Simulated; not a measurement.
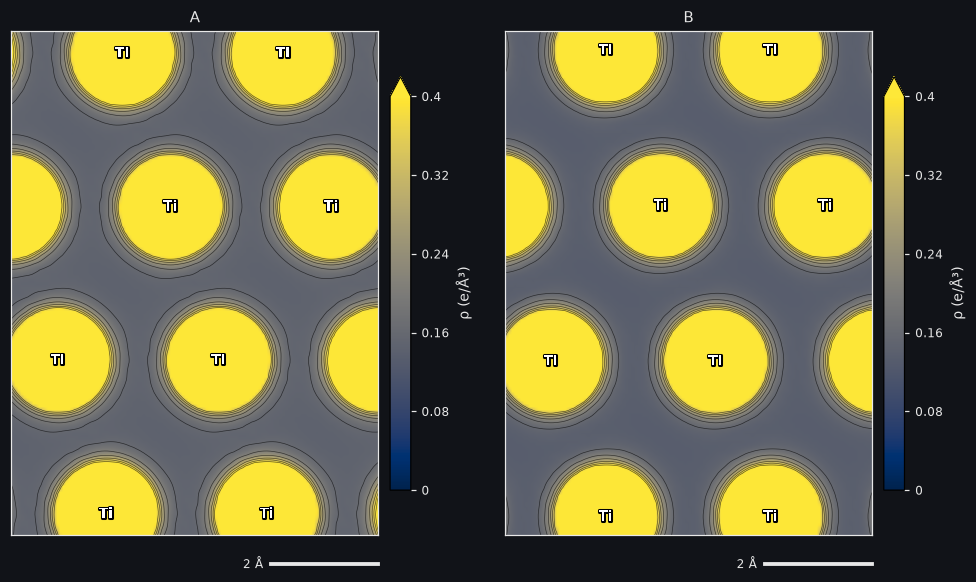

Ti. The valence charge density (pseudo) of two cells that differ in size and shape, on the (001) plane of each (indices in the axes of the calculation cell), at one length scale and on one colour scale: B has 22.3 Å³ an atom and A 20.6.

Computed without spin polarisation.

Method: DFT r2SCAN, scalar-relativistic, plane waves, PAW.

Core electrons are frozen (PAW), and the valence fields are smoothed inside the atomic spheres.

> What does the compression do to the bonding and the properties?

From the larger cell to the smaller, the shortest Ti–Ti contact goes from 3.07 to 2.99 Å, and the density at its midpoint from 0.14 to 0.15 e/Å³; the pressure goes from −18 to −15 GPa.

Time and hardware: of two timed runs behind this (r2SCAN single point), the shorter took 18 s of wall time and the longer 44 s, on one thread of Intel Xeon at 2.5 GHz (Skylake/Cascade Lake). The hosts were shared, and the program was a development build.
